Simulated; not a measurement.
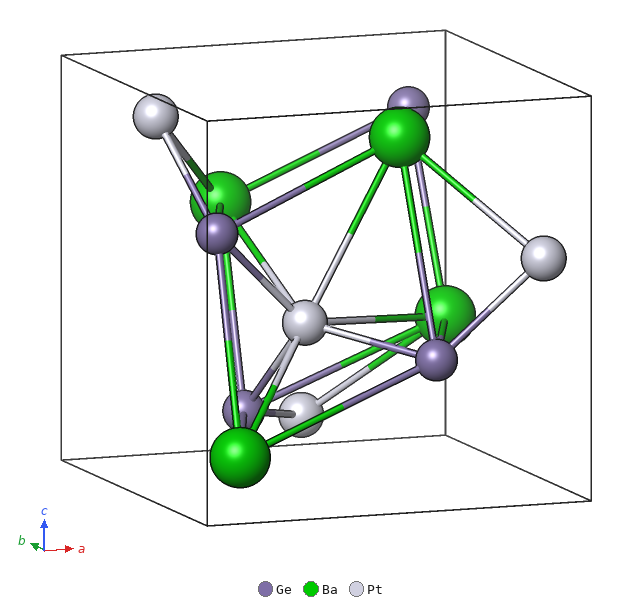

View slightly off an axis, drawn as a ball-and-stick model. The conventional unit cell is drawn as a box.

What can be read from this drawing?

The formula is BaGePt. Space group P2_13 (No. 198), lattice primitive cubic. In the cell are 4 Ba, 4 Ge, 4 Pt, which makes 4 formula units. About every Ge there are seven Ba and three Pt. Around each Ba lie seven Ge and four Pt. Pt is linked to four Ba and three Ge. The bonds build a three-dimensional framework.

The structure is a structure as deposited in the Crystallography Open Database, scaled to 98.2 % of the listed volume; no relaxation was done. It went into a calculation with the program.

Timing: the run behind this (12 atoms in its input) took 3.5 min on one thread (processor not recorded). The program was a development build.
